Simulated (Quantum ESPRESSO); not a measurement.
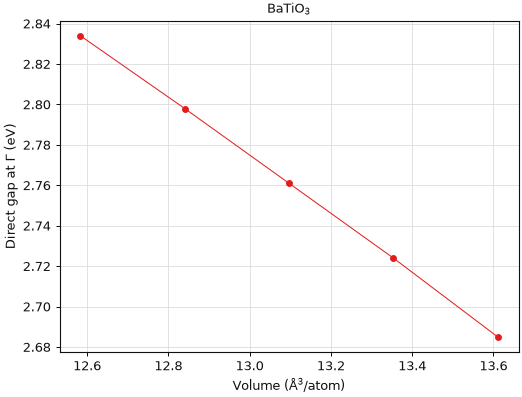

Direct gap at Γ.

System: BaTiO$_{3}$, space group R3m (No. 160), 5 atoms in the primitive cell. The cell is scaled at fixed shape and fractional positions. At 13.10 Å³/atom, a = 5.692 Å, c = 7.001 Å (hexagonal axes). Level of theory: PBE, GBRV 1.5 PBE, no spin polarisation, no spin-orbit coupling, 7×7×7 k mesh, 612 eV cutoff, Fermi-Dirac smearing of 0.05 eV; code Quantum ESPRESSO 7.5.

### How does this gap move from 12.58 Å³/atom to 13.61 Å³/atom?

Γ falls by 0.15 eV.

### What is the deformation potential dE/d ln V?

A straight line against ln V has a slope of −1.9 eV at Γ.

The values:
| volume | Γ (eV) | pressure (GPa) |
| --- | --- | --- |
| 12.58 Å³/atom | 2.83 | 9.9 |
| 12.84 Å³/atom | 2.80 | 6.1 |
| 13.10 Å³/atom | 2.76 | 2.6 |
| 13.35 Å³/atom | 2.72 | −0.6 |
| 13.61 Å³/atom | 2.69 | −3.4 |

The smallest gap on the k mesh is 2.54, 2.48, 2.43, 2.38 and 2.32 eV in turn; it lies up to 0.36 eV under the lowest value plotted. LDA, GGA and most meta-GGA functionals understate gaps. A mesh with an odd division misses points of the zone boundary, where a smaller gap can lie.

Wall-clock times with 5 atoms in the input: PBE single point (4 runs), 40 to 55 s each; PBE band structure, 70 s. They ran on 2 MPI ranks of Intel Xeon Platinum 8259CL (Skylake/Cascade Lake). Each time covers all that its run computed. The hosts were shared with other jobs, which can slow a run.
